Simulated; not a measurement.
Single-point calculation, with input and output: MnCN₂

System: MnCN₂ (4 atoms in the cell).
Method: DFT PBE+U, scalar-relativistic, plane waves, PAW, Ueff = 4 eV on Mn atom 1 d, spin-polarised.

The structure derives from an entry of the Crystallography Open Database. It belongs to a series of runs on one base structure; here: from atoms, default search. Figures and captions count atoms from 1; the log counts them from 0 in places.

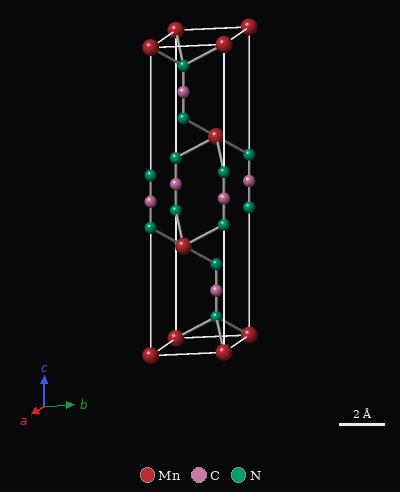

Fig. 1: The input geometry (ball-and-stick view of the cell 3 times as large as that of the calculation, set on its symmetry axes, seen slightly off an axis).

### Summary

| quantity | value |
| --- | --- |
| outcome | converged |
| space group (tolerance 0.01 Å) | R-3m (166) |
| electrons treated | 29 |
| free energy | −4916.9765 eV |
| Fermi energy | 9.172 eV |
| gap on the k-point mesh | 2.11 eV |
| net moment of the cell | 5.00 μB |
| integrated absolute moment | 5.00 μB |
| pressure | 5.32 GPa |
| largest force (length of the vector) | 0.442 eV/Å |
| hardware | 2 threads of Intel Xeon (Sapphire Rapids), 64 GiB of memory available, shared host |
| wall time | 7 s (CPU time 12 s) |
| peak memory | 0.48 GiB |

### Input file
```yaml
crystal:
  lattice:
    - [1.67915125, 0.96945843, 4.78226932]
    - [-1.67915125, 0.96945843, 4.78226932]
    - [0.0, -1.93891685, 4.78226932]
  atoms:
    - { symbol: Mn, position: [0.0, 0.0, 0.0], spin: 5.0 }
    - { symbol: C, position: [0.5, 0.5, 0.5] }
    - { symbol: "N", position: [0.5854666667, 0.5854666667, 0.5854666667] }
    - { symbol: "N", position: [0.4145333333, 0.4145333333, 0.4145333333] }
basis:
  ecutwfc: 420
  ecutrho_ratio: 4
kpoints:
  mp_grid: { grid: [7, 7, 7] }
hamiltonian:
  xc: pbe
  hubbard: { sites: [{ site: 0, l: d, u_eff: 4.0 }] }
scf:
  occupations: { method: gaussian, width: 0.05 }
output:
  forces: true
  stress: true
  eigenvalues: true
  populations: true
  hubbard: { sites: [{ site: 0, l: d }] }
  write_density: true
  write_potential: true
  elf: true
  volumetric_format: npy
magnetization:
  spin_polarized: true
```

Run as:
```bash
dft run input.yaml --threads 2 --pin off --max-ram 3072MiB --backend cpu --events-out ev --progress --plain --runs-dir out
```

### Output
```
basis.fft_grid_basis auto: the FFT boxes are laid along the combinations [[1, -1, 0], [0, 1, 0], [0, -1, 1]] of the cell's own vectors, 3.358, 5.160 and 3.358 Å long. The dense box has 24×36×24 points. Along the cell's own vectors, as sized, it would have 36×36×36, 2.25 times as many. Of the 12 symmetry operations that the crystal satisfies within crystal.symmetry.tolerance (time reversal apart; of a slab, those that keep its plane) the dense box along the cell's own vectors carries 12, and the one as laid loses 8 of those. basis.fft_grid_basis: typed keeps the cell's own vectors: state it where this run's energies or levels are differenced outside the engine with another run's, or held beside a run that keeps those vectors. Those combinations have planes normal to reciprocal vector 3, as the cell's own vectors have. Each planar average written beside output.write_density, output.write_potential has a row for each plane of the box: 24. The volumetric files lie along those combinations, not along the cell's own vectors: a cube or XSF file states them, and fields.json those of NumPy files.
Mn: projections on atomic orbitals take those of the free atom [Ne] 3s2 3p6 3d5 4s2, of charge +0.00 (hamiltonian.pseudopotentials.projection_atoms); the dataset's partial waves leave at most 9.0e-7 of an orbital's norm unspanned inside its sphere
C: projections on atomic orbitals take those of the free atom [He] 2s2 2p2, of charge +0.00 (hamiltonian.pseudopotentials.projection_atoms); the dataset's partial waves leave at most 3.7e-9 of an orbital's norm unspanned inside its sphere
N: projections on atomic orbitals take those of the free atom [He] 2s2 2p3, of charge +0.00 (hamiltonian.pseudopotentials.projection_atoms); the dataset's partial waves leave at most 9.3e-9 of an orbital's norm unspanned inside its sphere
Engine: dft, x86_64-unknown-linux-gnu
Pseudopotentials: kind: paw
Pseudopotential: Mn, paw, valence charge 15, recommended cutoff 420 eV (normal), Mn.paw
Pseudopotential: C, paw, valence charge 4, recommended cutoff 420 eV (normal), C.paw
Pseudopotential: N, paw, valence charge 5, recommended cutoff 420 eV (normal), N.paw
Functional definition: PBE
  parameter kappa = 0.804
  parameter beta = 0.06672455060314922
  exchange = pbe_x(kappa = kappa, mu = beta*pi^2/3)
  correlation = pbe_c(beta = beta)
Crystal: 4 atoms, lattice volume = 46.709 Å³
Basis set: ecut = 420 eV, 927 PW (Γ), FFT grids on a1−a2, a2, −a2+a3, exchange–correlation on 48×72×48 points (8 copies of the dense FFT grid, shifted against one another)
Bands: 21, of which v1, the nominal top of the filled ones, is band 15 counted from 1 (14 counted from 0)
Symmetry: 12 space group operations
Space group: R-3m (ITA 166), of the structure as read, at distance tolerance 3.6e-5 Å
Magnetic group: BNS 166.97 (UNI 1327), of the structure as read, at distance tolerance 3.6e-5 Å
k-points: 44 of 343
Non-local potential: Mn, projectors of the file, l = 0: 3, l = 1: 2, l = 2: 3, l = 3: 1
Non-local potential: C, projectors of the file, l = 0: 2, l = 1: 2, l = 2: 1
Non-local potential: N, projectors of the file, l = 0: 2, l = 1: 2, l = 2: 1
PAW form: soft (Blöchl's): semilocal exchange-correlation on the pseudo side does not see the compensation charge
PAW one-centre angular grid: Mn, 590 points (default); XC on 64 Gauss nodes
PAW one-centre angular grid: C, 110 points (default); XC on 64 Gauss nodes
PAW one-centre angular grid: N, 110 points (default); XC on 64 Gauss nodes
Initial density: superposition of atomic densities (chi_scale 0.1, normalization cell, long waves kept (reshape's long-wave potential 0.12 eV rms))
Starting moments: Σ|m| = 5 μB on 1 of 4 sites
Initial wavefunctions: pseudopotential atomic-orbital guess
Functional: x = pbe(κ = 0.804, μ = 0.2195149727645171), c = pbe(β = 0.06672455060314922)
SCF iter   1: F=—  HF=-4919.339996 eV  |F-HF|=—  |Δ(HF+E_count)|=         —  Δρ=7.32e-2 (↑7.32e-2 ↓6.96e-2)  dr2=9.68e0  dr2_m=5.27e-2  M=5.000 μB ∫|m|=5.000 μB  β_m=1.00  ethr=3.10e-3  ⟨swp⟩=5.1  Hψ=7506  notcnv=0
preconditioner: auto → none  [insulator: Δε(μ)=1.241 eV  Ē_g=12.685 eV  σ=0.050 eV  W_gap=1.00  n_scr=14 (ndim 8)  ℏωp=24.9 eV  f_vac=0.000  D(μ)=0.00/eV (n_scr^D=0)  ε∞_Penn≈4.9]
SCF iter   2: F=—  HF=-4917.178884 eV  |F-HF|=—  |Δ(HF+E_count)|=    2.16e0  Δρ=2.89e-2 (↑2.89e-2 ↓2.72e-2)  dr2=1.08e0  dr2_m=1.51e-2  M=5.000 μB ∫|m|=5.000 μB  β_m=1.00  ethr=3.10e-3  ⟨swp⟩=3.0  Hψ=4768  notcnv=0  defer=73
SCF iter   3: F=—  HF=-4916.978331 eV  |F-HF|=—  |Δ(HF+E_count)|=   2.01e-1  Δρ=1.54e-2 (↑1.54e-2 ↓1.46e-2)  dr2=2.40e-1  dr2_m=2.36e-3  M=5.000 μB ∫|m|=5.000 μB  β_m=1.00  ethr=3.10e-3  ⟨swp⟩=3.0  Hψ=3938  notcnv=0  defer=78
SCF iter   4: F=—  HF=-4916.961392 eV  |F-HF|=—  |Δ(HF+E_count)|=   1.69e-2  Δρ=7.05e-3 (↑7.05e-3 ↓5.73e-3)  dr2=2.42e-2  dr2_m=1.10e-3  M=5.000 μB ∫|m|=5.000 μB  β_m=0.30  ethr=8.29e-4  ⟨swp⟩=2.2  Hψ=3203  notcnv=0  defer=78
SCF iter   5: F=—  HF=-4916.969969 eV  |F-HF|=—  |Δ(HF+E_count)|=   8.58e-3  Δρ=1.50e-3 (↑1.50e-3 ↓1.40e-3)  dr2=1.16e-3  dr2_m=2.85e-4  M=5.000 μB ∫|m|=5.000 μB  β_m=1.00  ethr=8.34e-5  ⟨swp⟩=2.0  Hψ=3211  notcnv=0  defer=78
SCF iter   6: F=—  HF=-4916.974310 eV  |F-HF|=—  |Δ(HF+E_count)|=   4.34e-3  Δρ=6.16e-4 (↑6.16e-4 ↓5.82e-4)  dr2=3.53e-4  dr2_m=3.64e-5  M=5.000 μB ∫|m|=5.000 μB  β_m=0.30  ethr=4.01e-6  ⟨swp⟩=2.0  Hψ=3169  notcnv=0  defer=78
SCF iter   7: F=—  HF=-4916.975412 eV  |F-HF|=—  |Δ(HF+E_count)|=   1.10e-3  Δρ=3.41e-4 (↑2.32e-4 ↓3.41e-4)  dr2=1.04e-5  dr2_m=3.25e-5  M=5.000 μB ∫|m|=5.000 μB  β_m=0.30  ethr=1.22e-6  ⟨swp⟩=2.0  Hψ=3094  notcnv=0  defer=78
Mixer restart at iter 7: flushing history
spin-set hold released at iteration 7 (site moments contracting): the magnetisation degrees of freedom join the quasi-Newton model from the next iteration; the mixer history was flushed
SCF iter   8: F=—  HF=-4916.975893 eV  |F-HF|=—  |Δ(HF+E_count)|=   4.82e-4  Δρ=3.30e-4 (↑3.30e-4 ↓2.97e-4)  dr2=1.95e-6  dr2_m=4.13e-5  M=5.000 μB ∫|m|=5.000 μB  β_m=0.65  ethr=3.59e-8  ⟨swp⟩=2.0  Hψ=3061  notcnv=0  defer=78
SCF iter   9: F=—  HF=-4916.976494 eV  |F-HF|=—  |Δ(HF+E_count)|=   6.01e-4  Δρ=2.34e-4 (↑1.39e-4 ↓2.34e-4)  dr2=6.21e-5  dr2_m=1.34e-6  M=5.000 μB ∫|m|=5.000 μB  β_m=0.58  ethr=6.71e-9  ⟨swp⟩=3.2  Hψ=4124  notcnv=0  defer=78
SCF iter  10: F=—  HF=-4916.976479 eV  |F-HF|=—  |Δ(HF+E_count)|=   1.51e-5  Δρ=1.76e-4 (↑1.76e-4 ↓5.91e-5)  dr2=1.33e-5  dr2_m=5.14e-6  M=5.000 μB ∫|m|=5.000 μB  β_m=0.56  ethr=6.71e-9  ⟨swp⟩=3.0  Hψ=3758  notcnv=0  defer=78
SCF iter  11: F=—  HF=-4916.976477 eV  |F-HF|=—  |Δ(HF+E_count)|=   2.54e-6  Δρ=9.55e-5 (↑9.55e-5 ↓2.63e-5)  dr2=2.00e-6  dr2_m=1.42e-6  M=5.000 μB ∫|m|=5.000 μB  β_m=0.60  ethr=6.71e-9  ⟨swp⟩=2.1  Hψ=2935  notcnv=0  defer=78
SCF iter  12: F=—  HF=-4916.976476 eV  |F-HF|=—  |Δ(HF+E_count)|=   4.95e-7  Δρ=2.59e-5 (↑2.59e-5 ↓1.68e-5)  dr2=5.89e-7  dr2_m=9.51e-8  M=5.000 μB ∫|m|=5.000 μB  β_m=0.53  ethr=6.71e-9  ⟨swp⟩=2.0  Hψ=2993  notcnv=0  defer=78
SCF iter  13: F=-4916.976476 eV  HF=-4916.976476 eV  |F-HF|=1.09e-8  |Δ(HF+E_count)|=   1.22e-7  Δρ=3.90e-6 (↑2.86e-6 ↓3.90e-6)  dr2=1.42e-8  dr2_m=1.95e-9  M=5.000 μB ∫|m|=5.000 μB  ethr=3.45e-10  ⟨swp⟩=8.8  Hψ=11966  notcnv=0
SCF 1 converged in 13 iterations: F = -4916.976476 eV  dr2 = 1.42e-8
  greatest PAW one-centre occupation: 1.004 electrons in one spin orbital (limit 2), on the Mn atom at site 0 (counted from 0), in its partial waves of l = 1
```

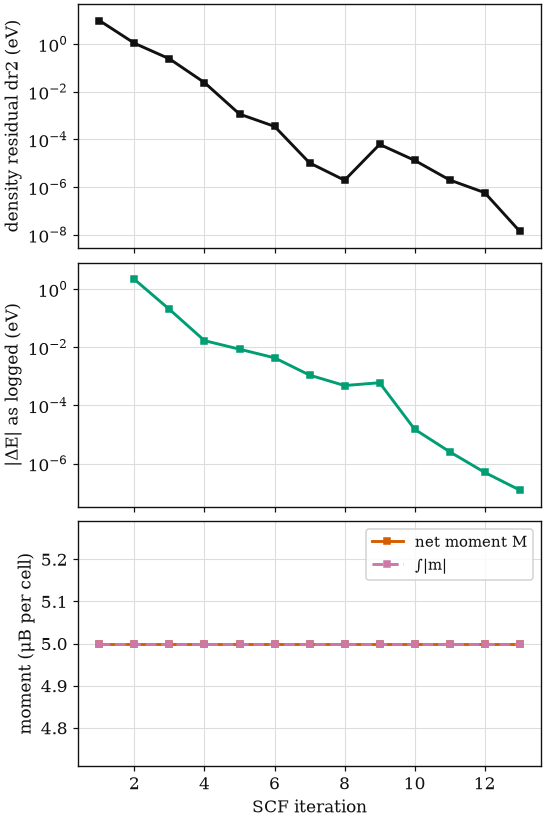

Fig. 2: Convergence of the self-consistent field: density residual dr2, size of the energy change and magnetic moment against the SCF iteration. The residual comes down, with one marked jump up, by a factor of about 30, at step 9. The net moment stays at 5.0 μB per cell.

```
SCF converged after 13 iterations
Magnetization: 5.0000 μB (17.0000 up, 12.0000 down)
Absolute magnetization: 5.0000 μB (∫|ρ↑−ρ↓|, with the PAW one-centre terms)
Spin contamination: 0.0079 ħ² per cell (⟨S²⟩ above its minimum at these occupations)
Per-site moments (μB) at R_I (Å): [(4.286881953917346, 0.9330648097667562), (0.0322219435438518, 0.5057967148270686), (0.02453014790479242, 0.5057967148270693), (0.02453014790479246, 0.5057967148270686)]
Free energy (F): -4916.976476 eV
Harris-Foulkes:  -4916.976476 eV  (|F-HF|=1.09e-8)
Internal energy: -4916.976476 eV  (E = F + TS)
E sigma→0 (E₀):  -4916.976476 eV
Fermi energy:    9.172089 eV
--- Per-component energies (eV) ---
  E_band       = -367.251088
  E_kinetic    = 648.749434
  E_local      = -3153.030446  (includes V_loc(G=0)·N_el)
  E_nonlocal   = 375.524275
  E_hartree    = 1238.583203
  E_xc         = -276.520044
  E_vxc        = -350.283138  (∫ρ·V_xc dr)
  E_hubbard    = 0.534516  (on-site DFT+U / exact-exchange correction)
  E_vhub       = -9.348613  (the Hubbard potential's part of the band-sum identity)
  E_paw        = -1662.518416  (= ΣΔE_a)
  E_vpaw       = -356.029774  (= ΣTr[D̂ρ^β])
  E_aug_tail   = 0.000191  (compensation charges beyond the density's cutoff)
  E_ewald      = -2088.299189
  E_smearing   = -0.000000  (= −TS)
  E_closure    = 0.000000  (closes the sum)
  Σ components = -4916.976476   (vs F -4916.976476, Δ=0.00e0)
--- Forces (eV/Å), atoms counted from 1 ---
  atom   1  Mn     0.00000000     0.00000000    -0.00000000
  atom   2  C     -0.00000000     0.00000000     0.00000000
  atom   3  N      0.00000000     0.00000000     0.44201798
  atom   4  N      0.00000000    -0.00000000    -0.44201798
  max |Σ_I F_I| component: 5.55e-17 eV/Å
--- Stress (GPa, compression-positive) ---
        4.061562       0.000000       0.000000
        0.000000       4.061562       0.000000
       -0.000000       0.000000       7.839278
  P = ⅓ Tr σ = 5.3208 GPa (53.208 kbar)
--- Band table (eV; the first three rows and the last of 88) ---
  k-point 0 ↑: bands = ["-73.4551", "-42.2351", "-42.1855", "-42.1855", "-11.4546", "-9.1803", "-1.5443", "2.3771", "2.3771", "2.9110", "3.0041", "3.0041", "3.5413", "3.5413", "3.6281", "8.1153", "8.1153", "10.7662", "13.8975", "13.8975", "14.2825"]
  k-point 1 ↑: bands = ["-73.4548", "-42.2346", "-42.1895", "-42.1865", "-11.3701", "-9.1725", "-1.3171", "1.7792", "2.2426", "2.2654", "2.9635", "3.3611", "3.6430", "3.8570", "3.9519", "7.6689", "7.7444", "11.3539", "13.1995", "14.0220", "15.0504"]
  k-point 2 ↑: bands = ["-73.4542", "-42.2334", "-42.1985", "-42.1888", "-11.1713", "-9.1551", "-0.7332", "1.0997", "1.2577", "1.8633", "3.3354", "3.3440", "3.9107", "4.2802", "4.4571", "6.8460", "6.8555", "11.4921", "13.1061", "14.2732", "16.3418"]
  k-point 43 ↓: bands = ["-68.4275", "-37.3111", "-37.2544", "-37.2504", "-11.0901", "-9.3484", "0.2868", "1.6473", "2.4627", "2.7507", "6.2745", "6.6198", "10.6687", "10.7411", "11.5880", "11.7793", "11.9615", "12.5845", "15.1078", "15.4944", "15.6261"]
Occupation matrices written to [file]
--- Löwdin populations: 4 sites ---
  site symbol       q [e]    m [muB]
     0     Mn     13.6594     4.7388
     1      C      3.7002     0.0897
     2      N      5.7205     0.0738
     3      N      5.7205     0.0738
  spilling = 0.006880 (of n_electrons = 29.000000)
--- Occupation matrices: 1 shell (run DFT+U table (all-electron-ortho-atomic); ε = 5.48e-4) ---
  Mn0 d_3D: site group D3d (-3m)
  Mn0 d_3D up     Tr n = 4.9605  λ = 0.985 0.985 0.996 0.996 0.997  [2× xz 0.31 (Eg 1.00) Eg(1.00) | 2× x2-y2 0.31 (T2g 1.00) Eg(1.00) | z2 1.00 (T2g 1.00) A1g(1.00)]
  Mn0 d_3D dn     Tr n = 0.2483  λ = 0.012 0.021 0.021 0.097 0.097  [z2 1.00 (T2g 1.00) A1g(1.00) | 2× x2-y2 0.31 (T2g 1.00) Eg(1.00) | 2× xz 0.31 (Eg 1.00) Eg(1.00)]
  Tr n, λ and their labels are of the run-group-symmetrised matrices; stabiliser: 12 of 24 elements of G0×{1,Θ} (closed), max defect 2.2e-15 at τ = 1.2e-4
```

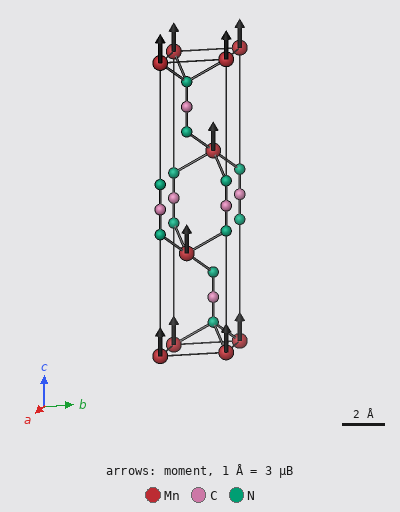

Fig. 3: Magnetic moments of the sites as black arrows (ball-and-stick view of the cell 3 times as large as that of the calculation, set on its symmetry axes, seen slightly off an axis); small moments hardly show. The run is collinear, so the axis drawn is arbitrary. Site moments: Mn1 (4.29 μB). They are counted near the atoms and needn't add up to the moment of the cell. Atoms are counted from 1 in the order of the input.

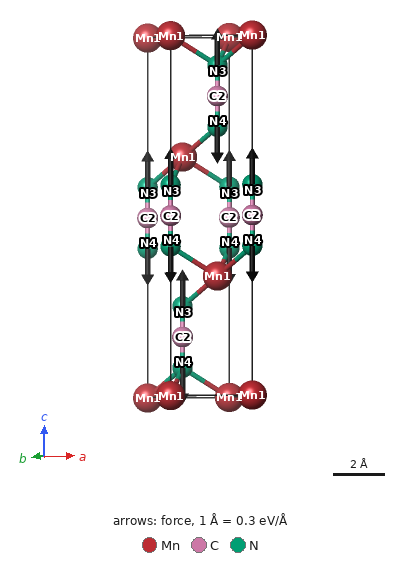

Fig. 4: Forces on the atoms as black arrows (ball-and-stick view of the cell 3 times as large as that of the calculation, set on its symmetry axes, seen at an oblique angle; atoms are numbered from 1 in the order of the input). The largest act on N3, N4 (0.44 eV/Å). The geometry is not a stationary point of this energy.

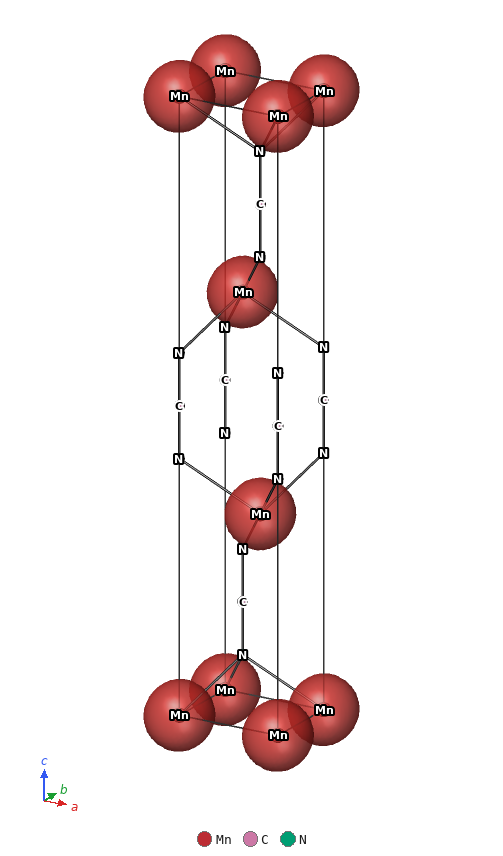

Fig. 5: Isosurfaces of the spin density (up minus down) at +0.4 (red) and −0.4 e/Å³ (blue), seen slightly off an axis. Sticks mark near contacts. The outline is the cell set on symmetry axes. The cell of the calculation (4 atoms) carries 5.0 μB net. Only one sign reaches the isovalue. The fields are those of the smooth PAW valence density.

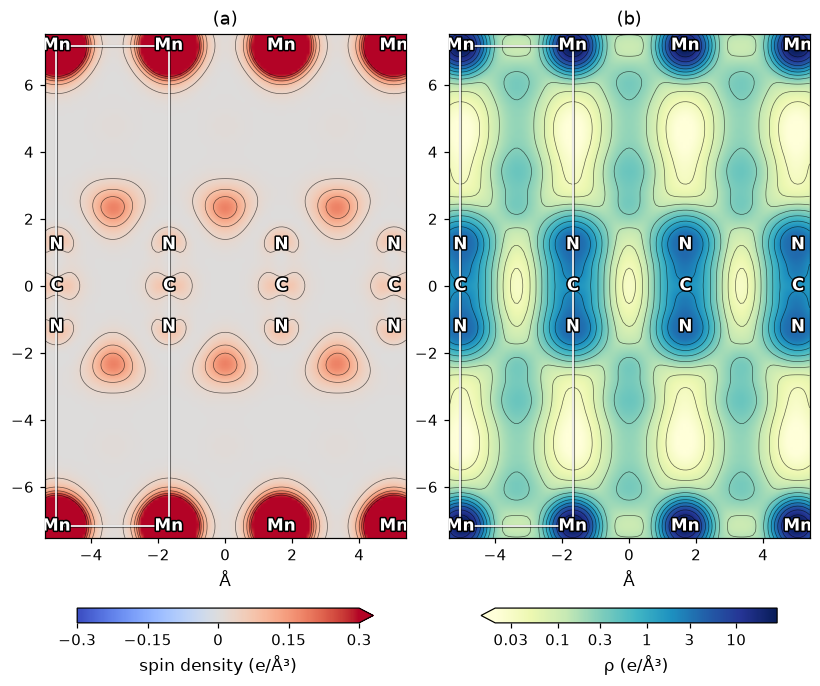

Fig. 6: (a) magnetisation density (up minus down); (b) valence charge density (pseudo) on the (100) plane of the conventional cell. Atoms in the plane: Mn, C and N. C–N (1.23 Å): ρ is about 3 e/Å³ halfway. Away from the nuclei the density in this plane falls to 0.02 e/Å³ at its lowest. The cell of the calculation (4 atoms) carries 5.0 μB net.
